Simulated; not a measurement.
**Ti₃O₅: density, localisation and related maps**

```
Ti O
1.0
    10.11499    0.00000    0.00000
     0.00000    5.07390    0.00000
    -2.69398    0.00000    6.65728
Ti O
12 20
Direct
  0.37140 0.51260 0.28140
  0.87140 0.01260 0.28140
  0.12860 0.01260 0.21860
  0.62860 0.51260 0.21860
  0.12860 0.98740 0.71860
  0.62860 0.48740 0.71860
  0.37140 0.48740 0.78140
  0.87140 0.98740 0.78140
  0.00000 0.50000 0.00000
  0.50000 0.00000 0.00000
  0.00000 0.50000 0.50000
  0.50000 0.00000 0.50000
  0.18900 0.66460 0.15420
  0.68900 0.16460 0.15420
  0.31100 0.16460 0.34580
  0.81100 0.66460 0.34580
  0.31100 0.83540 0.84580
  0.81100 0.33540 0.84580
  0.18900 0.33540 0.65420
  0.68900 0.83540 0.65420
  0.08100 0.15650 0.94330
  0.58100 0.65650 0.94330
  0.41900 0.65650 0.55670
  0.91900 0.15650 0.55670
  0.41900 0.34350 0.05670
  0.91900 0.84350 0.05670
  0.08100 0.84350 0.44330
  0.58100 0.34350 0.44330
  0.00000 0.68770 0.75000
  0.50000 0.18770 0.75000
  0.00000 0.31230 0.25000
  0.50000 0.81230 0.25000
```

Space group C2/c; computed pressure about 3 GPa in this cell; computed without spin polarisation.

All numbers below come from an electronic-structure code, DFT, PBE, plane-wave PAW, default files, scalar-relativistic, frozen cores.

In a PAW calculation such maps are meaningful between the atoms, not at the nuclei.

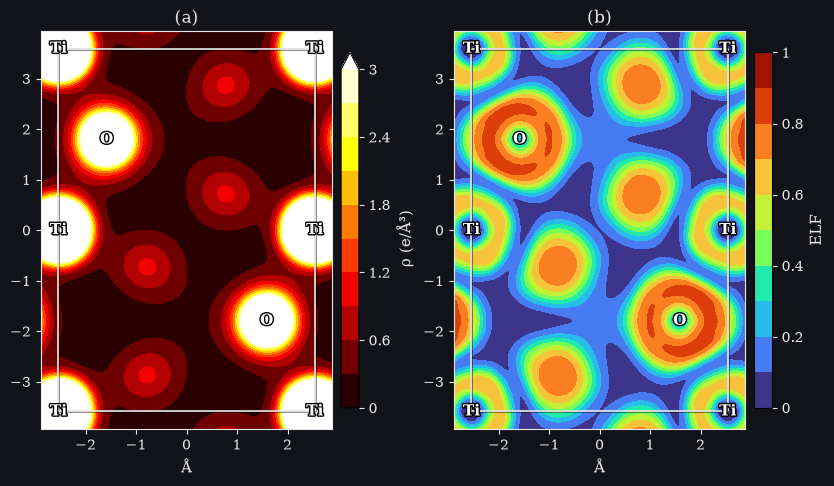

Figure 1. (a) valence electron density; (b) ELF on the (100) plane of the conventional cell.

Q: Interpret the plot.

A: Atoms in the plane: Ti and O. Atoms just off the plane (O, 0.8 Å away) can leave unmarked features too. Ti–O (2.03 Å): ρ is about 0.56 e/Å³ halfway; the ELF peaks at about 0.85 in the valence shell of O, 0.6 Å from its nucleus, and is about 0.15 at the midpoint; no localised pair shows between them. Between the atoms the lowest density in this plane is 0.06 e/Å³. The features right at Ti lie inside the PAW spheres, where the map follows smoothed inner orbitals and isn't to be read closely.

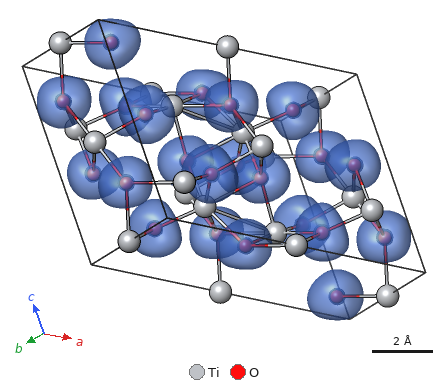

Figure 2. Isosurface of the electron localisation function at 0.6 (blue), seen at an oblique angle. Only the valence region is drawn (cores and ρ < 0.01 e/Å³ removed). Sticks mark near contacts.

Q: Describe the localisation domains.

A: The ELF exceeds this value in 20 regions wrapped around O (the valence shell of each), counted in one cell of 32 atoms. Regions shared between cells count once. Profiles from the grid: Ti–O (1.89 Å): the ELF peaks at about 0.85 in the valence shell of O, 0.6 Å from its nucleus, and is about 0.20 at the midpoint; no shared electron pair shows on this line. Ti–Ti (2.80 Å): the ELF is about 0.15 at the midpoint: no shared electron pair shows on this line.

Q: Does the calculation give a band gap?

A: It has no gap at the Fermi level in this calculation; for some compounds with open d or f shells that is a failure of the functional, or of the magnetic order tried, and not a property.

The run behind this (16 atoms in its input) needed 84 s on one thread of Intel Xeon Platinum 8375C (Ice Lake), with a peak memory of 1.1 GiB. Launch command: `dft run input.yaml --threads 1 --pin off --max-ram 3072MiB --backend cpu --events-out ev --progress --plain --runs-dir out`. The host was shared, and the program was a development build.
